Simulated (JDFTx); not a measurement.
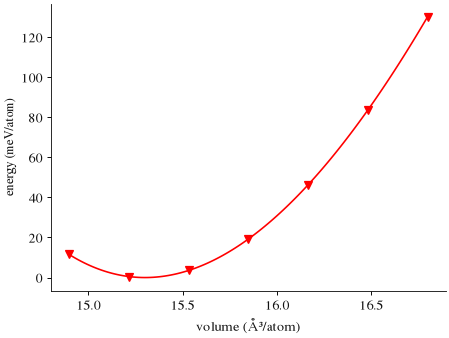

The plot gives the computed energy against volume.

Calculation (JDFTx 1.7.0 (patched build)): plane-wave DFT, no spin polarisation; energies at scaled volumes of the given cell, shape and fractions fixed, counted from the fit's minimum, third-order Birch-Murnaghan fit. Level: r2SCAN.

**For which of these solids was it computed?**
A. YSb, Fm-3m (No. 225)
B. W, Im-3m (No. 229)
C. RbBr, Fm-3m (No. 225)

B, W: energy from 1 meV/atom to 130 meV/atom, V0 15.3 Å³/atom, B0 334 GPa. The others give: YSb, energy from 0.58 meV/atom to 27.73 meV/atom, V0 29.34 Å³/atom, B0 67.1 GPa; RbBr, energy from 0.08 meV/atom to 17.80 meV/atom, V0 41.58 Å³/atom, B0 14 GPa.

For RbBr, limits of the calculation: coarse mesh; metagga forces on grid.

For W, limits of the calculation: metagga forces on grid.

For YSb, limits of the calculation: coarse mesh; metagga forces on grid.
